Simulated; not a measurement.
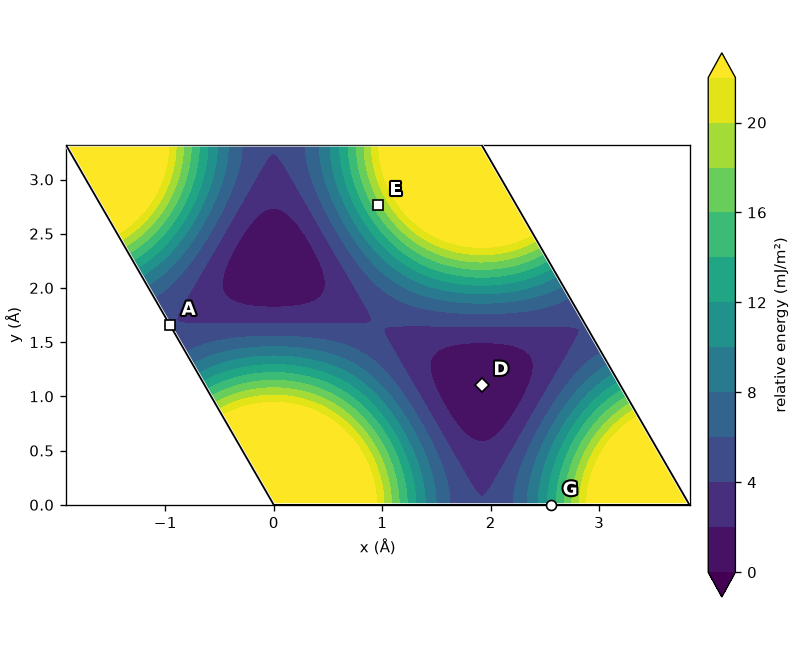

A bilayer of two Y₂CI₂ sheets, the upper one turned by 180 degrees about the normal (10 atoms in the cell). The upper layer of a bilayer is slid over the lower one; relaxed at each slide: nothing; the origin of the map has I6 above I5; the distance between the facing planes is held at 3.98 Å. Places are given modulo a cell vector. The map is drawn in real space over the plane of the slide. The scan uses a 6 × 6 grid; 7 points were computed and 29 follow by symmetry. All energies are given in mJ/m² relative to the lowest grid point. At a held distance the lowest stacking need not be the one that binds best once the distance relaxes. Theory: DFT PBE+D3(BJ), scalar-relativistic, plane waves, PAW. Settings: cutoff 420 eV, k-mesh 9×9×1, gaussian smearing 0.05 eV, no spin polarisation.

In the figure: filled contours, the outline of one cell of the plane, one colour for all values above the top of the scale, lettered points. Between grid points the surface is interpolated.

**What kind of point is each of A, D, E, G: minimum, saddle, maximum or slope?**

A: saddle point; D: minimum; E: on a slope; G: on a slope. (In these two coordinates alone; a stationary point may lie a little off the grid point.)

**Rank the lettered points by energy, lowest first.**

D (0.0 mJ/m²), A (4.0 mJ/m²), G (12.8 mJ/m²), E (17.2 mJ/m²).

Timing: a run of the calculation behind this (10 atoms in its input) took 11 min on one thread of Arm Neoverse V2. Command: `dft run input.yaml --threads 1 --pin off --max-ram 3072MiB --backend cpu --events-out ev --progress --plain --runs-dir out`. The host was shared, and the program was a development build.
